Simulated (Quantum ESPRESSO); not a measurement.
# W: 7 runs along one coordinate

System: W (Pbcm, 4 atoms in the cell).
Method: Kohn-Sham DFT of a periodic cell, LDA, GBRV 1.5 LDA, no spin polarisation (Quantum ESPRESSO 7.5).

The 7 runs differ only in the geometry, by an even scaling of the cell at fixed fractional positions. The structure derives from a Materials Project entry.

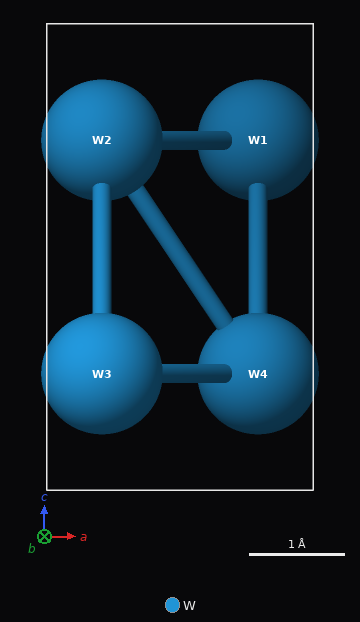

Figure 1. The structure of run 4 (ball-and-stick view of the cell of the calculation, along the b axis; atoms are numbered from 1 in the order of the input). An atom can appear more than once, as a periodic image.

**Input of run 4**
```
&CONTROL
  calculation = 'scf'
  prefix = 'pwscf'
  outdir = './tmp'
  pseudo_dir = './pseudo'
  tprnfor = .true.
  tstress = .true.
  disk_io = 'nowf'
/
&SYSTEM
  ibrav = 0
  nat = 4
  ntyp = 1
  ecutwfc = 56
  ecutrho = 448
  nbnd = 38
  occupations = 'smearing'
  smearing = 'fd'
  degauss = 0.00367493
/
&ELECTRONS
  conv_thr = 8d-10
  electron_maxstep = 120
  mixing_beta = 0.5
/
ATOMIC_SPECIES
W    183.8400 w_lda_v1.2.uspp.F.UPF
CELL_PARAMETERS angstrom
   2.8096620000    0.0000000000    0.0000000000
   0.0000000000    4.8638700000    0.0000000000
   0.0000000000    0.0000000000    4.9236950000
ATOMIC_POSITIONS crystal
W      0.7931720000    0.9368430000    0.7500000000
W      0.2068280000    0.4368430000    0.7500000000
W      0.2068280000    0.0631570000    0.2500000000
W      0.7931720000    0.5631570000    0.2500000000
K_POINTS automatic
8 5 5 0 0 0
```

Command:
```bash
OMP_NUM_THREADS=1 mpirun -n 2 pw.x -nk 2 -in pw.in > pw.out
```

Lattice vectors (Å) and fractional positions of run 4:
```
   2.809662    0.000000    0.000000
   0.000000    4.863870    0.000000
   0.000000    0.000000    4.923695
W   0.793172  0.936843  0.750000
W   0.206828  0.436843  0.750000
W   0.206828  0.063157  0.250000
W   0.793172  0.563157  0.250000
```

Run 2 differs from it as follows:
```diff
-   2.8096620000    0.0000000000    0.0000000000
-   0.0000000000    4.8638700000    0.0000000000
-   0.0000000000    0.0000000000    4.9236950000
+   2.7716889397    0.0000000000    0.0000000000
+   0.0000000000    4.7981339688    0.0000000000
+   0.0000000000    0.0000000000    4.8571504237
```

**Results, with one run withheld**

| run | volume per atom (Å³) | free energy per atom, from the lowest run given (meV) | pressure (GPa) |
| --- | --- | --- | --- |
| 1 | 15.812 | 0.00 | 1.73 |
| 2 | 16.149 | ? | ? |
| 3 | 16.485 | 18.74 | −10.37 |
| 4 | 16.822 | 45.86 | −15.50 |
| 5 | 17.158 | 83.19 | −20.10 |
| 6 | 17.494 | 129.68 | −24.22 |
| 7 | 17.831 | 184.37 | −27.91 |

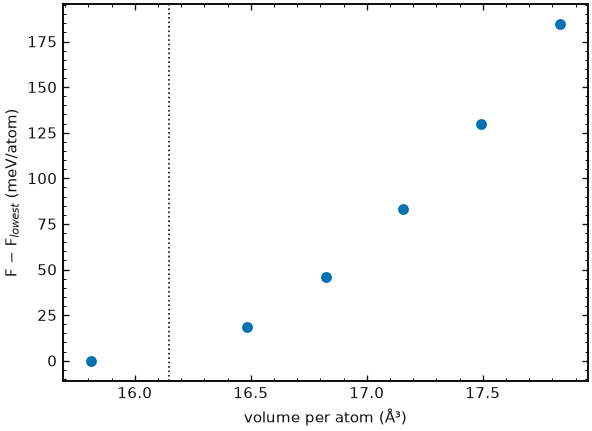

Figure 2. Free energy per atom of the runs given; the dotted line marks run 2.

What should run 2 give?

A cubic polynomial in V^(−2/3) (the Birch–Murnaghan form), fitted to the 6 runs given, misses them by at most 0.05 meV per atom. With x = V^(−2/3) − 0.15178 Å⁻², it reads F = 54.872 − 17445 x + 1.3655e+06 x² + 1.219e+06 x³ (meV per atom). At run 2 it gives 2.99 meV per atom, and the run itself gives 3.02. The slope of the fit gives a pressure −dF/dV of −4.57 GPa there, and the run prints −4.64 GPa. The two needn't agree exactly: the fit is approximate, and the printed stress carries an error of its own. The fit has its minimum at 15.905 Å³ per atom, where V d²F/dV² gives 311 GPa. Cell shape and fractional positions are held, so this is the stiffness under even scaling; the relaxed bulk modulus wasn't computed.

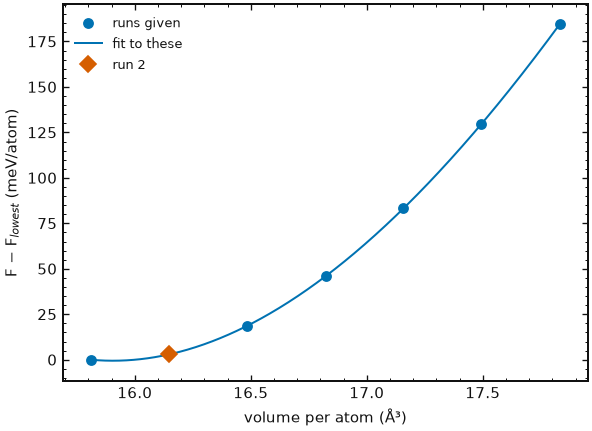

Figure 3. The fit and the withheld run.

**Some lines of the output (run 2)**
```
[...]
     unit-cell volume          =     435.9082 (a.u.)^3
     number of k points=    45  Fermi-Dirac smearing, width (Ry)=  0.0037
     total energy              =    -636.77639275 Ry
     total energy              =    -636.79238404 Ry
     total energy              =    -636.79393421 Ry
     total energy              =    -636.79402231 Ry
     total energy              =    -636.79403167 Ry
     total energy              =    -636.79403188 Ry
     total energy              =    -636.79403190 Ry
     the Fermi energy is    21.5483 ev
!    total energy              =    -636.79403190 Ry
     The total energy is F=E-TS. E is the sum of the following terms:
     Computing stress (Cartesian axis) and pressure
          total   stress  (Ry/bohr**3)                   (kbar)     P=      -46.44
```

Notes on the run: negative rho. Spin–orbit coupling is left out, which matters for W.

Time and hardware: 7 timed runs behind this (LDA single point; inputs of 4 atoms) took 50 to 56 s of wall time each (median 51 s), on 2 MPI ranks of Arm Neoverse V1. The hosts were shared, so the times are rough.
